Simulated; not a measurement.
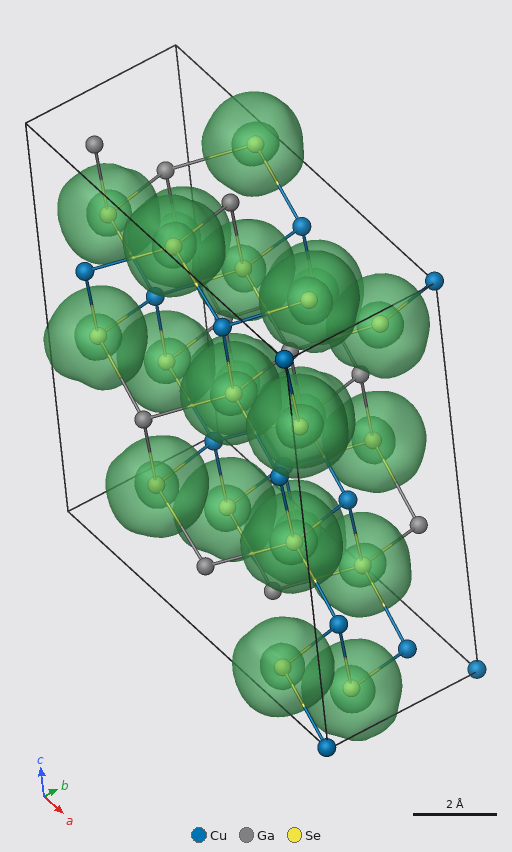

Figure 1: Ga9Cu11Se20 (cell with a defect). Isosurface of the ELF at 0.65 (green), seen slightly off an axis. Only the valence region is drawn (cores and ρ < 0.01 e/Å³ removed). Sticks mark near contacts.

Computed without spin polarisation.

All numbers below come from an electronic-structure code, DFT PBE, scalar-relativistic, plane waves, PAW.

Core electrons are frozen (PAW), and the valence fields are smoothed inside the atomic spheres.

> Where are the electrons localised?

The ELF exceeds this value in 20 regions on Se in which the atom's valence shell and bonds are merged, counted in one cell of 40 atoms. Regions shared between cells count once.

Values along the shortest contacts:
Cu–Se (2.40 Å): the ELF is about 0.50 at the midpoint. Ga–Se (2.43 Å): the ELF is about 0.70 at the midpoint.

> Does the calculation give a band gap?

It has no gap at the Fermi level in this calculation.

A run of the PBE relaxation behind this (40 atoms in its input) took 5.4 min of wall time on 8 threads of Arm Neoverse V2, with a peak memory of 8.5 GiB. The host was shared with other jobs. The program was a development build.
